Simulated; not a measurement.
The input:

```
crystal:
  lattice:
    - [-3.5080477853, 3.5080477853, 3.1072389597]
    - [3.5080477853, -3.5080477853, 3.1072389597]
    - [3.5080477853, 3.5080477853, -3.1072389597]
  atoms:
    - { symbol: Lu, position: [0.75, 0.25, 0.5] }
    - { symbol: Lu, position: [0.0, 0.0, 0.0] }
    - { symbol: V, position: [0.5, 0.5, 0.0] }
    - { symbol: V, position: [0.25, 0.75, 0.5] }
    - { symbol: O, position: [0.5113775441, 0.3245073565, 0.1868701876] }
    - { symbol: O, position: [0.0745073565, 0.3876371689, 0.3131298124] }
    - { symbol: O, position: [0.1376371689, 0.3245073565, 0.8131298124] }
    - { symbol: O, position: [0.0745073565, 0.7613775441, 0.6868701876] }
    - { symbol: O, position: [0.2386224559, 0.9254926435, 0.3131298124] }
    - { symbol: O, position: [0.6754926435, 0.4886224559, 0.8131298124] }
    - { symbol: O, position: [0.6123628311, 0.9254926435, 0.6868701876] }
    - { symbol: O, position: [0.6754926435, 0.8623628311, 0.1868701876] }
kpoints:
  mp_grid: { grid: [6, 6, 6] }
  band_path:
    path:
      - [[0.0, 0.0, 0.0], [-1.722629350158e-17, 1.722629350158e-17, 0.5], [-0.5, 0.5, 0.5], [0.0, 0.0, 0.0], [0.4461364519681, 0.4461364519681, -0.4461364519681]]
      - [[-0.4461364519681, 0.5538635480319, 0.4461364519681], [-0.5, 0.5, 0.5]]
      - [[-1.722629350158e-17, 1.722629350158e-17, 0.5], [0.25, 0.25, 0.25], [-5.361936107257e-18, 0.5, 5.361936107257e-18], [0.0, 0.0, 0.0]]
    npoints: 10
hamiltonian:
  xc: pbe
scf:
  occupations: { method: fermi_dirac, width: 0.02 }
  n_extra_bands: 7
output:
  forces: true
  stress: true
  eigenvalues: true
```

System: LuVO4, space group I4_1/amd, 12 atoms in the primitive cell, relaxed with r2SCAN.

Level of theory: PBE, built-in PAW set, no spin polarisation, no spin-orbit coupling, 6×6×6 k mesh, 420 eV cutoff, Fermi-Dirac smearing of 0.02 eV.

Predict the main features of the density of states.

There is a gap; over the k points computed it is 2.96 eV (direct to within 0.02 eV). Within the window shown, the tallest peak of the filled states lies 1.7 eV under the valence-band top, at about 40 states per eV and cell.

Spin-orbit coupling is left out, which matters for Lu. LDA, GGA and most meta-GGA functionals understate gaps. Semilocal functionals put the filled 4f levels of Lu too high. The cell is at 5 GPa in this functional.

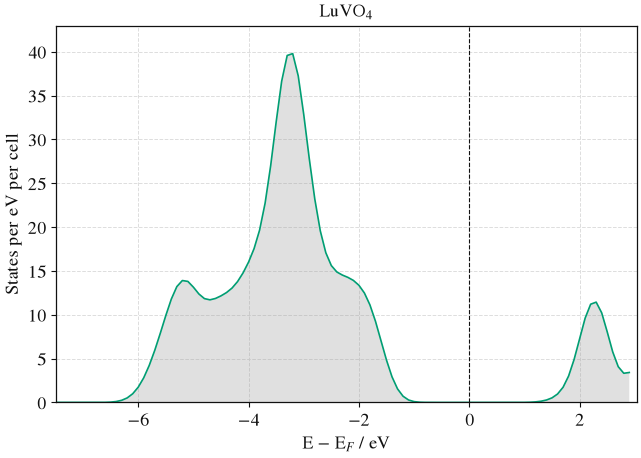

Density of states. Energies are counted from the Fermi level. The DOS curve is built from the levels of the k mesh with Gaussians 0.55 eV wide, which also blur the band edges; ripples of that width can come from the mesh.

Run time: the PBE band structure behind this (12 atoms in its input) needed 13 s (wall time) on 4 threads of Arm Neoverse V2. Launch command: `dft run input.yaml --threads 4 --pin off --max-ram 7372MiB --backend cpu --events-out ev --progress --plain --runs-dir out`. The host was shared with other jobs. The program was a development build.
